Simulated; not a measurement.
**A series of single points on Ti**

System: Ti (P4/nmm, 2 atoms in the cell).
Method: DFT r2SCAN, scalar-relativistic, plane waves, PAW, no spin polarisation.

The 6 runs differ only in the geometry, by a shift of atoms along one path in a fixed cell. The shift s is measured from run 4: Ti1 moves along the Cartesian direction (0.00, 0.00, 1.00), and Ti2 with it in fixed proportion. The structure derives from an entry of the Crystallography Open Database.

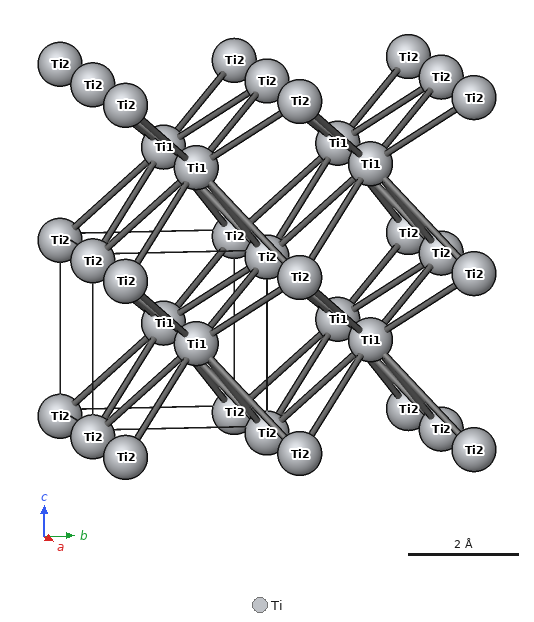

Figure 1. The structure of run 4 (ball-and-stick view of the cell of the calculation, set on other vectors, repeated 2 × 2 × 2, seen slightly off an axis; atoms are numbered from 1 in the order of the input). An atom can appear more than once, as a periodic image.

### Input of run 4
```yaml
crystal:
  lattice:
    - [0.0, -3.2517897414, 0.0]
    - [-3.2517897414, 0.0, 0.0]
    - [0.0, 0.0, -3.2517897414]
  atoms:
    - { symbol: Ti, position: [0.5, 0.5, 0.4615596303] }
    - { symbol: Ti, position: [0.0, 0.0, 0.0384403697] }
basis:
  ecutwfc: 500
kpoints:
  mp_grid: { grid: [18, 18, 18] }
hamiltonian:
  xc: r2scan
scf:
  occupations: { method: gaussian, width: 0.15 }
output:
  forces: true
  stress: true
  eigenvalues: true
```

Command:
```bash
dft run input.yaml --threads 2 --pin off --max-ram 5120MiB --backend cpu --events-out ev --progress --plain --runs-dir out
```

Lattice vectors (Å) and fractional positions of run 4:
```
   0.000000   -3.251790    0.000000
  -3.251790    0.000000    0.000000
   0.000000    0.000000   -3.251790
Ti  0.500000  0.500000  0.461560
Ti  0.000000  0.000000  0.038440
```

Run 5 differs from it as follows:
```diff
-    - { symbol: Ti, position: [0.5, 0.5, 0.4615596303] }
-    - { symbol: Ti, position: [0.0, 0.0, 0.0384403697] }
+    - { symbol: Ti, position: [0.5, 0.5, 0.4538715563] }
+    - { symbol: Ti, position: [0.0, 0.0, 0.0461284437] }
```

### Results, with one run withheld

| run | shift s of Ti1 (Å) | free energy per atom, from the lowest run given (meV) | pressure (GPa) | force along the path (eV/Å) |
| --- | --- | --- | --- | --- |
| 1 | −0.3250 | 192.90 | 3.22 | 3.862 |
| 2 | −0.1000 | 0.00 | 0.19 | −0.441 |
| 3 | −0.0750 | 8.40 | 0.40 | −0.908 |
| 4 | 0.0000 | 71.53 | 1.68 | −2.492 |
| 5 | 0.0250 | ? | ? | ? |
| 6 | 0.0500 | 146.85 | 2.79 | −3.491 |

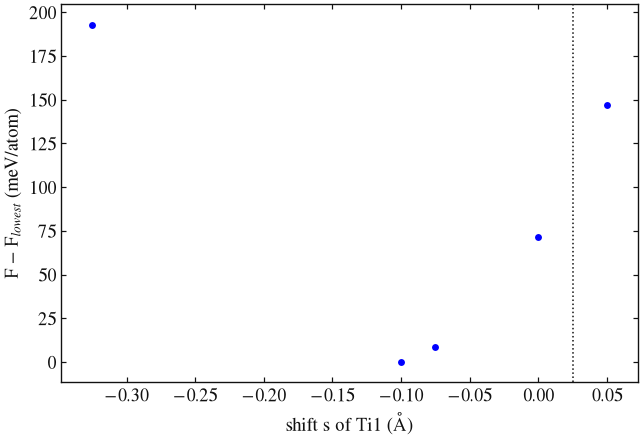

Figure 2. Free energy per atom of the runs given; the dotted line marks run 5.

Estimate the energy of run 5 from the others.

A cubic polynomial in the coordinate, fitted to the 5 runs given, misses them by at most 0.08 meV per atom. With x = s + 0.0900, it reads F = 2.6081 + 305.49 x + 5015.7 x² + 1148.8 x³ (meV per atom). At run 5 it gives 105.82 meV per atom, and the run itself gives 106.04. The slope of the fit gives a force −dF/ds of −3.009 eV/Å along the path (summed over the atoms that move), and the printed forces give −3.024 eV/Å. The fit has its minimum at s = −0.1208 Å.

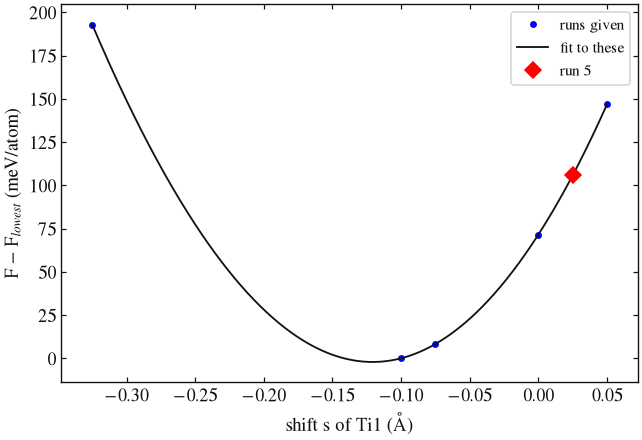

Figure 3. The fit and the withheld run.

### Output, shortened to warnings, some set-up lines, iterations and results (run 5)
```
Basis set: ecut = 500 eV, 895 PW (Γ), exchange–correlation on 96×96×96 points (64 copies of the dense FFT grid, shifted against one another)
Symmetry: 16 space group operations
k-points: 550 of 5832
Initial density: superposition of atomic densities (neutral atoms: chi_scale 0, normalization atom), corrected by the library's trained network
[...]
SCF iter   1: F=—  HF=-5008.221592 eV  |F-HF|=—  |Δ(HF+E_count)|=         —  Δρ=1.48e-2  dr2=6.35e-2  dr2_τ=1.62e-2  ethr=1.77e-3  ⟨swp⟩=3.2  Hψ=37408  notcnv=0
SCF iter   2: F=—  HF=-5008.272933 eV  |F-HF|=—  |Δ(HF+E_count)|=   5.13e-2  Δρ=5.50e-3  dr2=8.59e-3  dr2_τ=6.48e-4  ethr=2.65e-4  ⟨swp⟩=2.5  Hψ=20735  notcnv=0  defer=51
SCF iter   3: F=—  HF=-5008.273644 eV  |F-HF|=—  |Δ(HF+E_count)|=   7.11e-4  Δρ=1.49e-3  dr2=3.22e-4  dr2_τ=8.41e-5  ethr=3.58e-5  ⟨swp⟩=2.8  Hψ=14801  notcnv=0  defer=51
SCF iter   4: F=—  HF=-5008.274109 eV  |F-HF|=—  |Δ(HF+E_count)|=   4.65e-4  Δρ=4.62e-4  dr2=3.56e-5  dr2_τ=3.78e-6  ethr=1.34e-6  ⟨swp⟩=2.0  Hψ=13801  notcnv=0  defer=51
SCF iter   5: F=—  HF=-5008.274142 eV  |F-HF|=—  |Δ(HF+E_count)|=   3.28e-5  Δρ=1.15e-4  dr2=2.23e-6  dr2_τ=1.41e-7  ethr=1.48e-7  ⟨swp⟩=2.2  Hψ=13870  notcnv=0  defer=51
SCF iter   6: F=—  HF=-5008.274144 eV  |F-HF|=—  |Δ(HF+E_count)|=   2.29e-6  Δρ=2.90e-5  dr2=5.37e-7  dr2_τ=1.22e-8  ethr=9.28e-9  ⟨swp⟩=2.0  Hψ=14381  notcnv=0  defer=51
SCF iter   7: F=-5008.274144 eV  HF=-5008.274144 eV  |F-HF|=4.23e-9  |Δ(HF+E_count)|=   1.12e-7  Δρ=6.07e-6  dr2=6.11e-9  dr2_τ=7.33e-10  ethr=4.17e-10  ⟨swp⟩=2.6  Hψ=33759  …
SCF 1 converged in 7 iterations: F = -5008.274144 eV  dr2 = 6.11e-9
SCF converged after 7 iterations
Free energy (F): -5008.274144 eV
Harris-Foulkes:  -5008.274144 eV  (|F-HF|=4.23e-9)
Internal energy: -5008.225856 eV  (E = F + TS)
E sigma→0 (E₀):  -5008.250000 eV
Entropy (-TS):   -0.048288 eV (-24.144 meV/atom)
Fermi energy:    13.263819 eV
--- Per-component energies (eV) ---
  E_band       = -335.990975
  E_kinetic    = 546.775213
  E_local      = -1631.722294  (includes V_loc(G=0)·N_el)
  E_nonlocal   = 15.725360
  E_hartree    = 671.048811
  E_xc         = -185.809113
  E_vxc        = -265.756496  (∫ρ·V_xc dr)
  E_paw        = -2114.211194  (= ΣΔE_a)
  E_vpaw       = -361.487221  (= ΣTr[D̂ρ^β])
  E_aug_tail   = 0.000188  (compensation charges beyond the density's cutoff)
  E_vtau       = 18.372954  (kinetic-family band-sum trace: ∫τ·v_τ [+ j·A + Jᵃ·Aᵃ] dr)
  E_ewald      = -2309.525912
  E_core_change = -0.506914  (= ΣΔE_core)
  E_smearing   = -0.048288  (= −TS)
  E_closure    = -0.000000  (closes the sum)
  Σ components = -5008.274144   (vs F -5008.274144, Δ=0.00e0)
--- Forces (eV/Å), atoms counted from 1 ---
  atom   1  Ti     0.00000000     0.00000000    -1.51190820
  atom   2  Ti     0.00000000     0.00000000     1.51190820
  max |Σ_I F_I| component: 2.22e-16 eV/Å
--- Stress (GPa, compression-positive) ---
        3.119861       0.000000       0.000000
        0.000000       3.119861       0.000000
        0.000000       0.000000       0.493880
  P = ⅓ Tr σ = 2.2445 GPa (22.445 kbar)
```

Run times: 6 timed runs behind this (r2SCAN single point; inputs of 2 atoms) took 12 to 21 s of wall time each (median 16 s), on 2 threads of Intel Xeon Platinum 8488C (Sapphire Rapids). The hosts were shared, and the program was a development build.
